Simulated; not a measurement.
## Single-point calculation of Al3P3H2 (part 1 of 2)

The run: single-point calculation of Al3P3H2 (slab, 8 atoms in the cell). Method and program: DFT, revPBE, plane waves, PAW, spin-polarised.

The structure derives from an entry of the Crystallography Open Database. Figures and captions count atoms from 1; the log counts them from 0 in places.

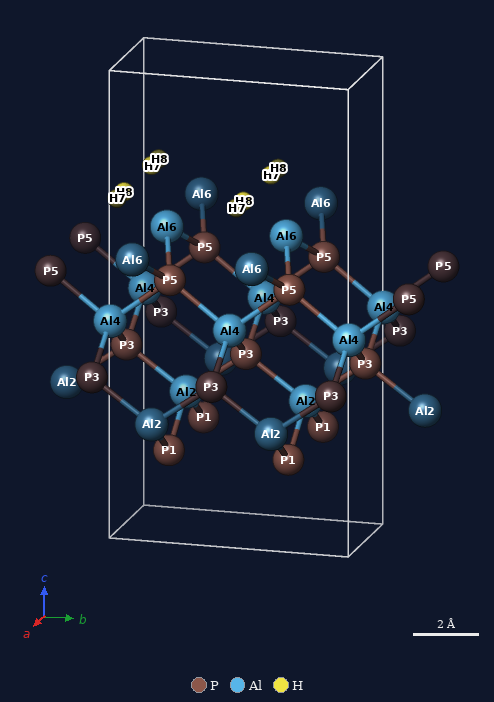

The structure (ball-and-stick view of the 1 × 2 repeat of the cell, with the vacuum cut short, seen slightly off an axis; neighbours outside the cell are drawn fainter; atoms are numbered from 1 in the order of the input). An atom can appear more than once, as a periodic image.

## The input
```yaml
crystal:
  lattice:
    - [3.8738995432, 0.0, 0.0]
    - [0.0, 3.8738995432, 0.0]
    - [0.0, 0.0, 25.8481515916]
  atoms:
    - { symbol: P, position: [0.0, 0.5, 0.3288436301], spin: 3.0 }
    - { symbol: Al, position: [0.5, 0.5, 0.3818311837], spin: 2.0 }
    - { symbol: P, position: [0.5, 0.0, 0.4348187373], spin: 1.0 }
    - { symbol: Al, position: [-2.11599e-05, 0.0081884324, 0.4850524876], spin: 1.0 }
    - { symbol: P, position: [-3.2861e-06, 0.5085924565, 0.5420823941], spin: 3.0 }
    - { symbol: Al, position: [0.4999944584, 0.3380556586, 0.5866787236], spin: 2.0 }
    - { symbol: H, position: [0.1037588619, 1.0941813931, 0.644026812], spin: 1.0 }
    - { symbol: H, position: [-0.1024399571, 1.0944842727, 0.6440196931], spin: 3.0 }
kpoints:
  mp_grid: { grid: [7, 7, 1] }
hamiltonian:
  xc: revpbe
scf:
  occupations: { method: methfessel_paxton, width: 0.005 }
output:
  forces: true
  eigenvalues: true
efield:
  axis: 3
  dipole_correction: true
  ramp_width: 0.04
magnetization:
  spin_polarized: true
```

Hardware: 4 threads of Intel Xeon (Sapphire Rapids), 64 GiB of memory available, shared host.

Command:
```bash
dft run input.yaml --threads 4 --pin off --max-ram 10240MiB --backend cpu --events-out ev --progress --plain --runs-dir out
```

## What the program printed
```
Engine: dft, x86_64-unknown-linux-gnu
Pseudopotentials: kind: paw
Pseudopotential: P, paw, valence charge 5, recommended cutoff 420 eV (normal), P.paw
Pseudopotential: Al, paw, valence charge 3, recommended cutoff 420 eV (normal), Al.paw
Pseudopotential: H, paw, valence charge 1, recommended cutoff 420 eV (normal), H.paw
Functional definition: revPBE
  parameter kappa = 1.245
  parameter beta = 0.06672455060314922
  exchange = pbe_x(kappa = kappa, mu = beta*pi^2/3)
  correlation = pbe_c(beta = beta)
Crystal: 8 atoms, lattice volume = 387.906 Å³
Basis set: ecut = 420 eV, 7639 PW (Γ), exchange–correlation on 54×54×360 points (8 copies of the dense FFT grid, shifted against one another)
Bands: 29, of which v1, the nominal top of the filled ones, is band 13 counted from 1 (12 counted from 0)
Symmetry: 1 space group operations
k-points: 25 of 49 (time reversal used)
Non-local potential: P, projectors of the file, l = 0: 2, l = 1: 2, l = 2: 2
Non-local potential: Al, projectors of the file, l = 0: 2, l = 1: 2, l = 2: 1
Non-local potential: H, projectors of the file, l = 0: 2, l = 1: 1
PAW form: soft (Blöchl's): semilocal exchange-correlation on the pseudo side does not see the compensation charge
PAW frozen core: P, regenerated for the run's functional, and the local potential with it (the file was generated under x = pbe(κ = 0.804, μ = 0.2195149727645171), c = pbe(β = 0.06672455060314922))
PAW frozen core: Al, regenerated for the run's functional, and the local potential with it (the file was generated under x = pbe(κ = 0.804, μ = 0.2195149727645171), c = pbe(β = 0.06672455060314922))
PAW one-centre angular grid: P, 110 points (default); XC on 64 Gauss nodes
PAW one-centre angular grid: Al, 110 points (default); XC on 64 Gauss nodes
PAW one-centre angular grid: H, 110 points (default); XC on 64 Gauss nodes
Starting moments: Σ|m| = 16 μB on 8 of 8 sites
Initial wavefunctions: pseudopotential atomic-orbital guess
Functional: x = revpbe(κ = 1.245, μ = 0.2195149727645171), c = pbe(β = 0.06672455060314922)
```

Run time: the run behind this (8 atoms in its input) took 29 s (wall time) on 4 threads of Intel Xeon Platinum 8488C (Sapphire Rapids). The machine was shared, so the time is rough. The program was a development build.
